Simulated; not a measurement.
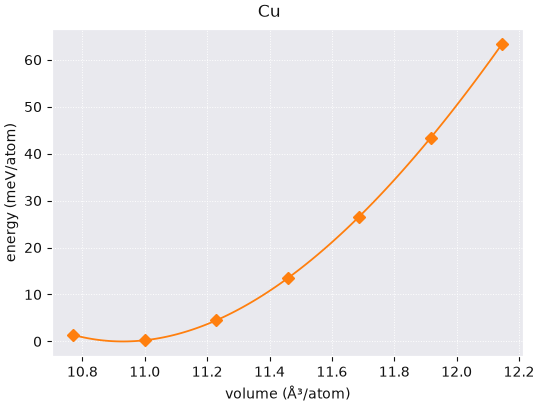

Plotted: energy against volume for Cu, space group I4/mmm (No. 139).

The given structure:
```yaml
crystal:
  lattice:
    - [-1.44279, 1.44279, 1.37608]
    - [1.44279, -1.44279, 1.37608]
    - [1.44279, 1.44279, -1.37608]
  atoms:
    - { symbol: Cu, position: [0.00000, 0.00000, 0.00000] }
```

Calculation: plane-wave DFT, no spin polarisation; energies at scaled volumes of the given cell, shape and fractions fixed, counted from the fit's minimum, third-order Birch-Murnaghan fit. Level: LDA.

- k mesh: 13×13×13
- occupations: Fermi–Dirac
- smearing width: 0.05 eV
- potentials: built-in PAW
- wave cutoff: 420 eV
- density cutoff: 1680 eV

This calculation gives: equilibrium volume 10.93 Å³/atom and bulk modulus 186 GPa.

Now the level changes from LDA to r2SCAN. The second calculation uses wave cutoff 500.0 eV. How do these quantities change?

The equilibrium volume rises from 10.93 to 11.48 Å³/atom (+5.0 %) and the bulk modulus falls from 186 to 160 GPa (−14 %).

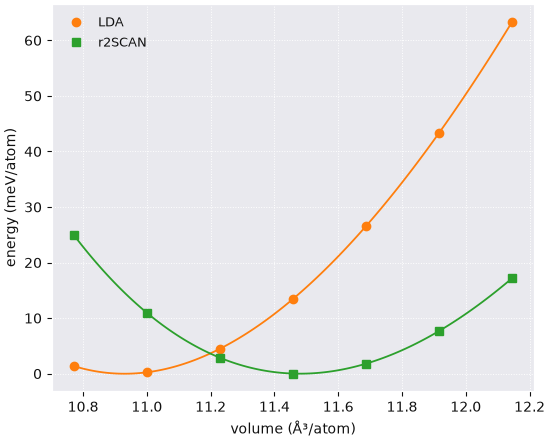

The two results together.

For both, limits of the calculation: the atomic fractions, and in a volume scan the shape, are frozen while scaling, which makes layered, chain and framework solids too stiff.

V0 and the bulk modulus come from third-order Birch–Murnaghan fits.

Wall times: LDA single point (7 runs), 1.8 to 2.7 s each; r2SCAN single point (7 runs), 3.3 to 5 s each; LDA equation of state, 15 s; r2SCAN equation of state, 28 s. They ran on 2 threads of AMD EPYC 7R43 (Zen 3). This isn't a like-for-like benchmark. The hosts were shared with other jobs. The program was a development build.
